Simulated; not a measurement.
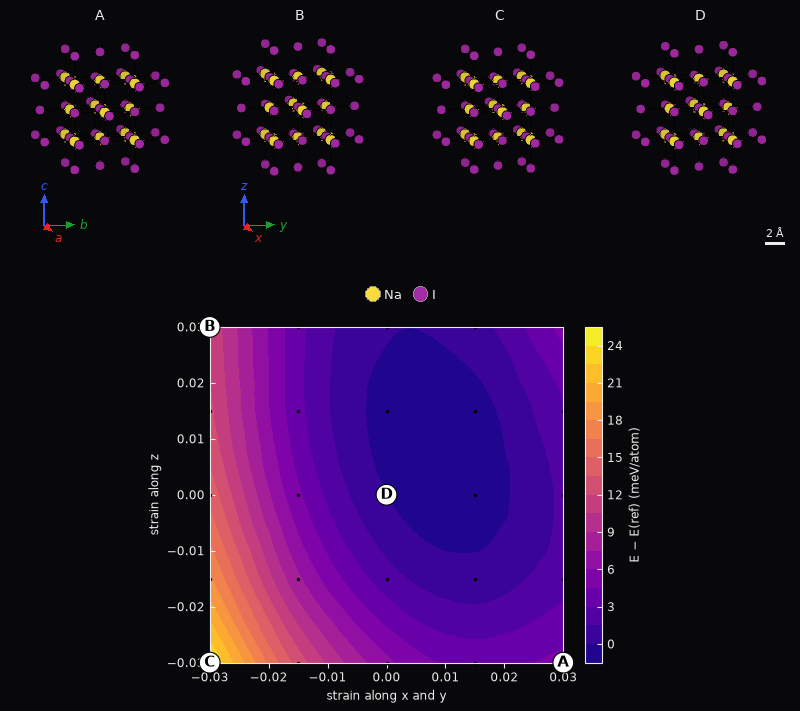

Energy scan for crystalline NaI (Fm-3m), in which the cell is strained equally along x and y and separately along z, with the atoms kept at their fractional coordinates. x, y and z are the Cartesian axes of the input. The map is interpolated between the computed points (dots). The lettered frames are marked on it. The picture is a ball-and-stick view of the conventional cell (4 times the calculation's cell), seen along the a axis, with a slight tilt. Lengths and directions refer to the drawn axes.

All numbers below come from DFT PBE, scalar-relativistic, plane waves, PAW. (plane-wave cutoff 420 eV; k-point mesh 6 × 6 × 6; occupations gaussian; smearing width 0.05 eV; no spin polarisation). Energies (free energies at the smearing named) are counted from the cell as listed in its source, which wasn't relaxed.

Describe the energy landscape.

Answer. In pairs of (strain along x and y; strain along z): the lowest computed point lies at (0.015, 0.000) (−0.8 meV/atom), the highest at (−0.030, −0.030) (24.1 meV/atom). The valley is tilted: raising the in-plane strain is made harder by raising the strain along z (cross term 0.30 of the geometric mean of the two curvatures). Over the ranges scanned the energy rises more along the first axis, the in-plane strain. The pressure runs from −0.8 GPa at (0.030, 0.030) to 2.3 GPa at (−0.030, −0.030). The frames lie at A (0.030, −0.030): 4.9 meV/atom, B (−0.030, 0.030): 11.6 meV/atom, C (−0.030, −0.030): 24.1 meV/atom, D (0.000, 0.000): 0.0 meV/atom.

Timing: 25 of the runs behind this (PBE single point; inputs of 2 atoms) took 2.4 to 5.1 s of wall time each (median 3.9 s), on one thread of Arm Neoverse N1. Launch command: `dft run input.yaml --threads 1 --pin off --max-ram 1228MiB --backend cpu --events-out ev --progress --plain --runs-dir out`. The hosts were shared, so the times are rough. The program was a development build.
